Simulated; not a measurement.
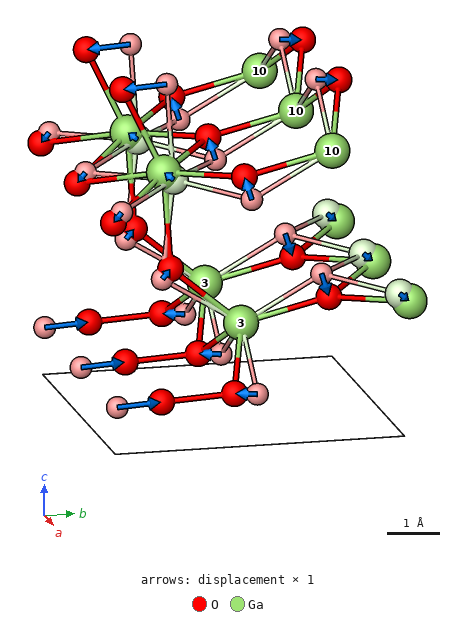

This is a relaxation of a slab of composition GaO2 (cut from the C2/m phase). The starting structure is drawn faded, the final one solid; blue arrows show the displacements, at their true length.

Style: ball-and-stick. Shown: the 2 × 1 repeat of the cell, outlined in the plane, without the vacuum, slightly off an axis.

Case: (1 0 0) slab, atoms relaxed. The slab is the (1 0 0) face of Ga2O3.

The calculation used DFT PBEsol, scalar-relativistic, plane waves, PAW.

Input file:
```yaml
crystal:
  lattice:
    - [3.0473530171, 0.0, 0.0]
    - [0.0, 5.8105123894, 0.0]
    - [0.0, 0.0, 21.0524987955]
  atoms:
    - { symbol: O, position: [0.0, 0.0072311455, 0.356252247] }
    - { symbol: O, position: [0.0, 0.4915597231, 0.3604777783] }
    - { symbol: Ga, position: [0.5, 0.4993219294, 0.409628557] }
    - { symbol: Ga, position: [0.0, 0.9842787262, 0.4483111378] }
    - { symbol: O, position: [0.5, 0.7761103962, 0.4519827801] }
    - { symbol: O, position: [0.5, 0.2253374431, 0.456508739] }
    - { symbol: O, position: [0.0, 0.0228488597, 0.543491261] }
    - { symbol: O, position: [0.0, 0.4720759066, 0.5480172199] }
    - { symbol: Ga, position: [0.5, 0.2639075766, 0.5516888622] }
    - { symbol: Ga, position: [0.0, 0.7488643735, 0.590371443] }
    - { symbol: O, position: [0.5, 0.7566265797, 0.6395222217] }
    - { symbol: O, position: [0.5, 0.2409551573, 0.643747753] }
basis:
  ecutwfc: 420
kpoints:
  mp_grid: { grid: [9, 5, 1] }
hamiltonian:
  xc: pbesol
scf:
  occupations: { method: gaussian, width: 0.05 }
output:
  forces: true
  eigenvalues: true
relax:
  adjacent_minimum: "off"
  f_tol: 0.02
  max_steps: 60
efield:
  axis: 3
  dipole_correction: true
  ramp_width: 0.04
```

Run as
```bash
dft run input.yaml --threads 1 --pin off --max-ram 2560MiB --backend cpu --events-out ev --progress --plain --runs-dir out
```

Atoms of which element are displaced furthest, and by how much?

Oxygen: up to 0.89 Å, against 0.25 Å for gallium.

What did the optimiser do to the structure, and how much energy did it gain?

The energy falls by 4.313 eV per cell of the calculation in 10 accepted moves (11 points after the start). Largest force component: 0.98 eV/Å at the start, 0.0064 eV/Å at the end. The line search rejected the trial step at point 5 of the run, counted from 0. The largest moves relative to the structure's centre, 0.89 Å, are those of O1 and O12. O12 goes within the plane. By element the largest moves are O 0.89 Å, Ga 0.25 Å. The cell stays as it was. Near-neighbour distances that change, for instance: O11–O12 2.816 → 1.467 Å, Ga4–O7 2.016 → 1.964 Å, Ga10–O11 1.842 → 1.887 Å, Ga4–O6 2.077 → 2.122 Å. New near contacts form: O11–O12 (2.82 → 1.47 Å), O1–O2 (2.82 → 1.47 Å). Among the angles between lasting bonds that change: Ga3–O6–Ga9 115.4° → 133.9°, Ga3–O6–Ga4 122.0° → 109.6°, O1–Ga4–O7 169.7° → 158.3°.

Timing: the PBEsol relaxation behind this (12 atoms in its input) took 15 min on one thread of Intel Xeon at 2.5 GHz (Skylake/Cascade Lake), with a peak memory of 0.68 GiB. The host was shared, so the time is rough. The program was a development build.
